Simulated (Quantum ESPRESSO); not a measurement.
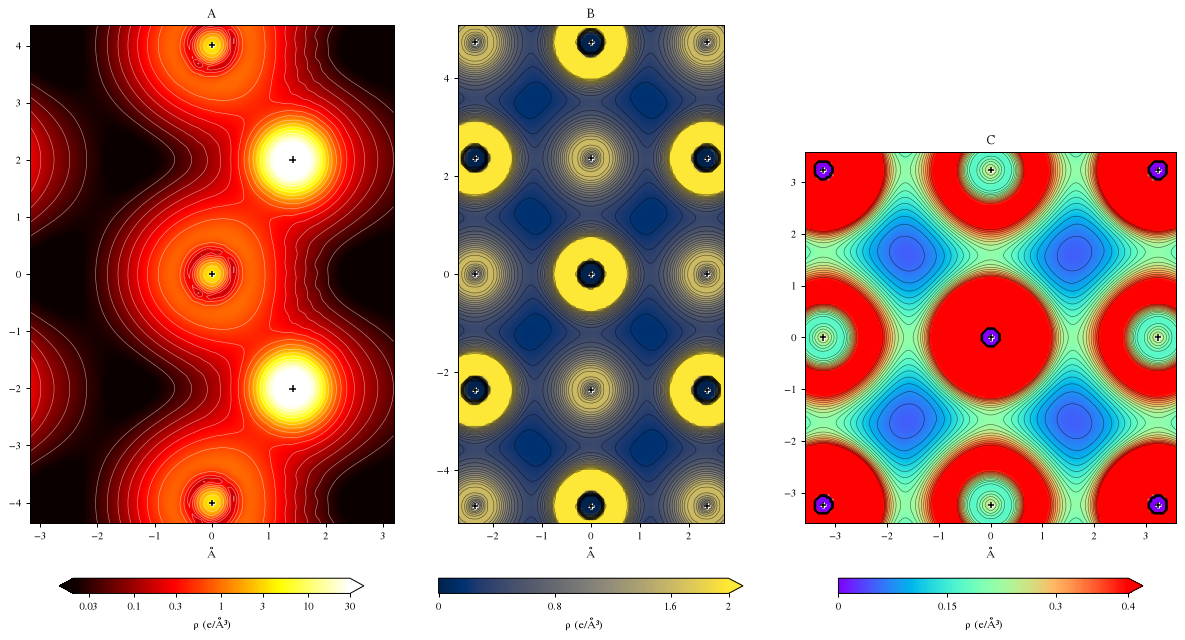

The valence charge density (pseudo) of 3 systems, each on a plane through atoms (crosses mark nuclei in the plane).

Method: Kohn-Sham DFT of a periodic cell, PBE, SSSP 1.3 efficiency PBE in Quantum ESPRESSO.

System 1: BiTe, the (100) plane of the conventional cell. Space group Fm-3m.

```
Bi Te
1.0
     6.47000    0.00000    0.00000
     0.00000    6.47000    0.00000
     0.00000    0.00000    6.47000
Bi Te
4 4
Cartesian
  0.0000 0.0000 0.0000
  3.2350 3.2350 0.0000
  3.2350 0.0000 3.2350
  0.0000 3.2350 3.2350
  3.2350 0.0000 0.0000
  0.0000 3.2350 0.0000
  0.0000 0.0000 3.2350
  3.2350 3.2350 3.2350
```

System 2: ZnSe, the (110) plane of the conventional cell. Space group F-43m; computed pressure about 2 GPa in this cell.

```yaml
crystal:
  lattice:
    - [5.66760, 0.00000, 0.00000]
    - [0.00000, 0.00000, -5.66760]
    - [0.00000, 5.66760, 0.00000]
  atoms:
    - { symbol: Se, position: [0.75000, 0.75000, 0.25000] }
    - { symbol: Se, position: [0.25000, 0.75000, 0.75000] }
    - { symbol: Se, position: [0.25000, 0.25000, 0.25000] }
    - { symbol: Se, position: [0.75000, 0.25000, 0.75000] }
    - { symbol: Zn, position: [0.50000, 0.50000, 0.00000] }
    - { symbol: Zn, position: [0.00000, 0.50000, 0.50000] }
    - { symbol: Zn, position: [0.00000, 0.00000, 0.00000] }
    - { symbol: Zn, position: [0.50000, 0.00000, 0.50000] }
```

System 3: ZrC, the (001) plane of the conventional cell. Space group Fm-3m; computed pressure about −3 GPa in this cell.

```
Zr C
1.0
     4.73000    0.00000    0.00000
     0.00000    4.73000    0.00000
     0.00000    0.00000    4.73000
Zr C
4 4
Direct
  0.50000 0.00000 0.00000
  0.00000 0.50000 0.00000
  0.00000 0.00000 0.50000
  0.50000 0.50000 0.50000
  0.00000 0.00000 0.00000
  0.50000 0.50000 0.00000
  0.50000 0.00000 0.50000
  0.00000 0.50000 0.50000
```

### Match each panel to its system.

Panel A is system 2, ZnSe: the plane holds Se and Zn. Zn–Se (2.45 Å): the density is about 0.46 e/Å³ at the midpoint. Panel B is system 3, ZrC: the plane holds Zr and C. Zr–C (2.37 Å): ρ at the midpoint is about 0.44 e/Å³. Panel C is system 1, BiTe: the plane holds Bi and Te. Bi–Te (3.23 Å): the density is about 0.21 e/Å³ at the midpoint.

Timing: 3 timed runs behind this (PBE single point; inputs of 2 atoms) took 16 to 60 s of wall time each, on one thread of various Arm Neoverse and Intel Xeon processors. The hosts were shared with other jobs, which can slow a run. The version of Quantum ESPRESSO was 7.5.
